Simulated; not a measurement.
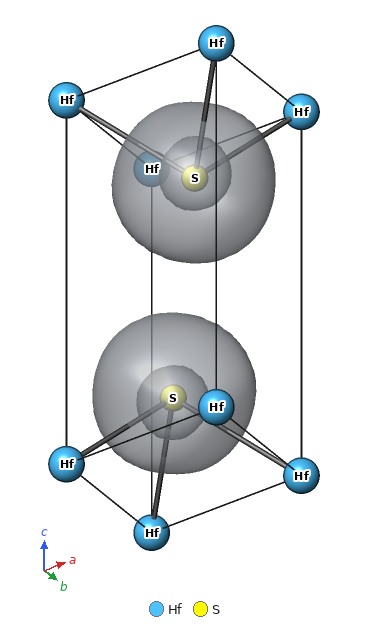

The picture shows: HfS$_{2}$. Isosurface of the electron localisation function at 0.7 (grey), seen at an oblique angle. Core shells and regions of very low density are left out. Sticks mark near contacts.

Space group P-3m1; a structure from a database of computed crystals, not necessarily the ambient phase; changed on purpose from its base cell (in-plane strain -0.005, out-of-plane length and atoms relaxed by PAW).

Method: DFT, LDA, PAW with the program's default frozen-core files, scalar-relativistic; relaxation of cell and atoms.

Question: What do the ELF domains correspond to?

Answer: At this value the surface marks out two regions wrapped around S (the valence shell of each), counted in one cell of 3 atoms. Any copies at cell faces, edges or corners count once. Profiles from the grid: Hf–S (2.51 Å): the ELF peaks at about 0.85 in the valence shell of S, 0.8 Å from its nucleus, and is about 0.40 at the midpoint.

Question: Metal or insulator at this level of theory?

Answer: It is gapped, with a Kohn–Sham gap of 0.53 eV on the k-point mesh (the band edges may lie off the mesh, which would make the gap smaller).

Run time: the LDA relaxation behind this (3 atoms in its input) took 6.5 s on one thread of Arm Neoverse V2, with a peak memory of 0.33 GiB. Command: `dft run input.yaml --threads 1 --pin off --max-ram 3072MiB --backend cpu --events-out ev --progress --plain --runs-dir out`. The host was shared with other jobs. The program was a development build.
